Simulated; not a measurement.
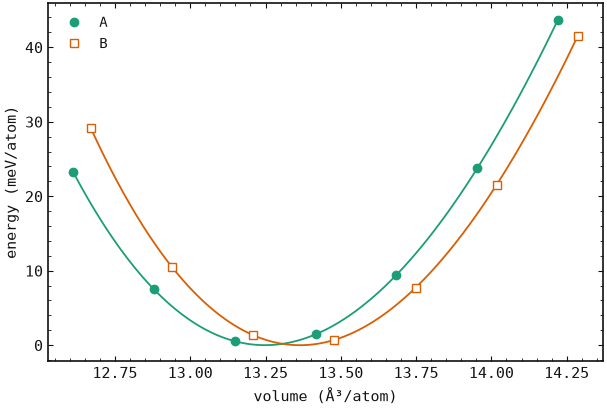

The figure compares two calculations of the energy against volume, each curve from its own zero. The first is for Si₂W, space group I4/mmm (No. 139).

The cell holds 3 atoms.

Calculation: plane-wave DFT, no spin polarisation; energies at scaled volumes of the given cell, shape and fractions fixed, counted from the fit's minimum, third-order Birch-Murnaghan fit. Level: PBEsol.

k mesh 12×12×12; occupations Fermi–Dirac; smearing width 0.05 eV; potentials built-in PAW; wave cutoff 420 eV; density cutoff 1680 eV.

In the second, W is replaced by Mo on all its sites, which gives Si₂Mo in the same structure.

Which of A and B is the second calculation, and what did the change do?

A. The equilibrium volume falls from 13.36 to 13.25 Å³/atom (−0.8 %) and the bulk modulus falls from 235 to 223 GPa (−5.1 %).

For both, limits of the calculation: the atomic fractions, and in a volume scan the shape, are frozen while scaling, which makes layered, chain and framework solids too stiff.

V0 and the bulk modulus come from third-order Birch–Murnaghan fits.

Run times: of two timed runs behind this (PBEsol equation of state; inputs of 3 atoms), the shorter took 28 s of wall time and the longer 32 s, on 2 threads of AMD EPYC (Zen 3) or Intel Xeon at 2.7 GHz. The hosts were shared, so the times are rough. The program was a development build.
